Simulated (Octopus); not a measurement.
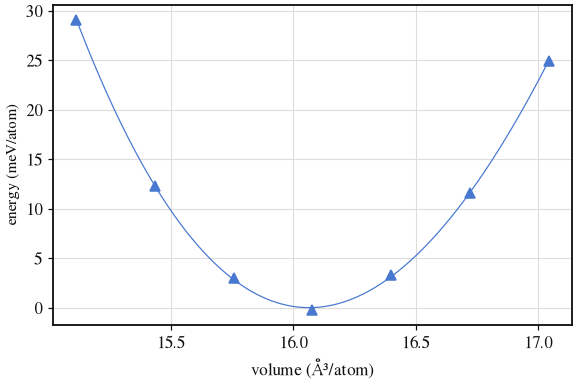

Plotted: energy against volume for TiPd, space group Pm-3m (No. 221).

The given structure:
```cif
data_structure
_symmetry_space_group_name_H-M 'P 1'
_symmetry_Int_Tables_number 1
_cell_length_a 3.1800
_cell_length_b 3.1800
_cell_length_c 3.1800
_cell_angle_alpha 90.000
_cell_angle_beta 90.000
_cell_angle_gamma 90.000
_cell_volume 32.16
loop_
_atom_site_label
_atom_site_type_symbol
_atom_site_fract_x
_atom_site_fract_y
_atom_site_fract_z
_atom_site_occupancy
Pd1 Pd 0.00000 0.00000 0.00000 1
Ti1 Ti 0.50000 0.50000 0.50000 1
```

Calculation (Octopus 16.4): DFT on a real-space grid with pseudopotentials, no spin polarisation; energies at scaled volumes of the given cell, shape and fractions fixed, counted from the fit's minimum, third-order Birch-Murnaghan fit. Level: PBE.

- k mesh: 8×8×8
- occupations: Fermi–Dirac
- smearing width: 0.05 eV
- potentials: pseudodojo_pbe
- program settings: grid points 27,27,27

This calculation gives: equilibrium volume 16.07 Å³/atom and bulk modulus 149 GPa.

Now Pd is replaced by Pt on all its sites, which gives TiPt in the same structure. Predict the effect.

The equilibrium volume hardly changes (16.07 and 16.06 Å³/atom) and the bulk modulus rises from 149 to 183 GPa (+23 %).

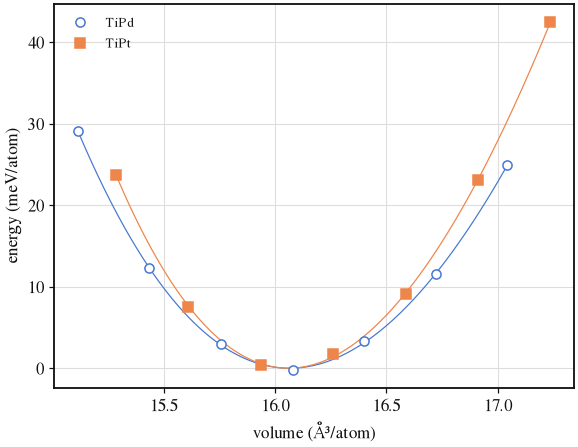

The two results together.

For TiPt, limits of the calculation: spin-orbit coupling left out, heavy elements.

V0 and the bulk modulus come from third-order Birch–Murnaghan fits.

Time and hardware: 16 timed runs behind this (PBE equation of state; inputs of 2 atoms) needed 4.3 to 36 min of wall time each (median 5.1 min), on one thread of Arm Neoverse V1 or Arm Neoverse V2. The hosts were shared with other jobs, which can slow a run.
